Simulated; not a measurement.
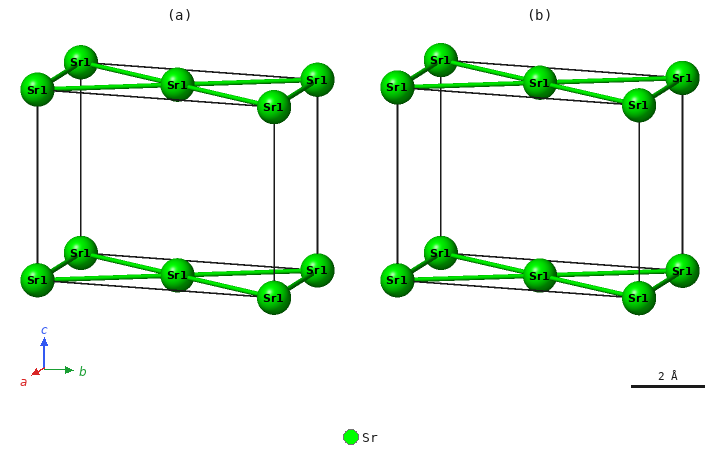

Left: a symmetric starting cell of Sr (made from another compound by putting Sr in place of Ba). Right: the same structure after one change, at the same scale. The picture is a ball-and-stick view of the conventional cell (2 times the calculation's cell), seen slightly off an axis. Lengths and directions refer to the drawn axes.

The calculation used an electronic-structure code, DFT PBE, scalar-relativistic, plane waves, PAW. (plane-wave cutoff 420 eV; k-point mesh 12 × 12 × 8; occupations gaussian; smearing width 0.1 eV; no spin polarisation)

> What distinguishes the right structure from the left one?

The cell is strained by +2.1 % along b, +1.1 % along c, +0.1 % along a (volume +3.5 %), the atoms keeping their fractional coordinates. No relaxation follows. The starting cell wasn't computed here and needn't be at equilibrium, so the pressure needn't be due to the change alone.

> And its effect?

Among the bonded contacts that change: Sr–Sr 3.909 → 3.976 Å, Sr–Sr 3.692 → 3.697 Å. The space group stays Cmmm (No. 65). The pressure is 1.2 GPa (not all of it need come from the change, since the unchanged cell can be under pressure at this level too). The principal stresses (compression positive) are 4.2 GPa along a, 1.4 GPa along b, −2.1 GPa along c. All forces vanish by symmetry.

Run time: the PBE single point behind this took 5.1 s on one thread (processor not recorded). The command was `dft run input.yaml --threads 1 --pin off --max-ram 1331MiB --backend cpu --events-out ev --progress --plain --runs-dir out`. The program was a development build.
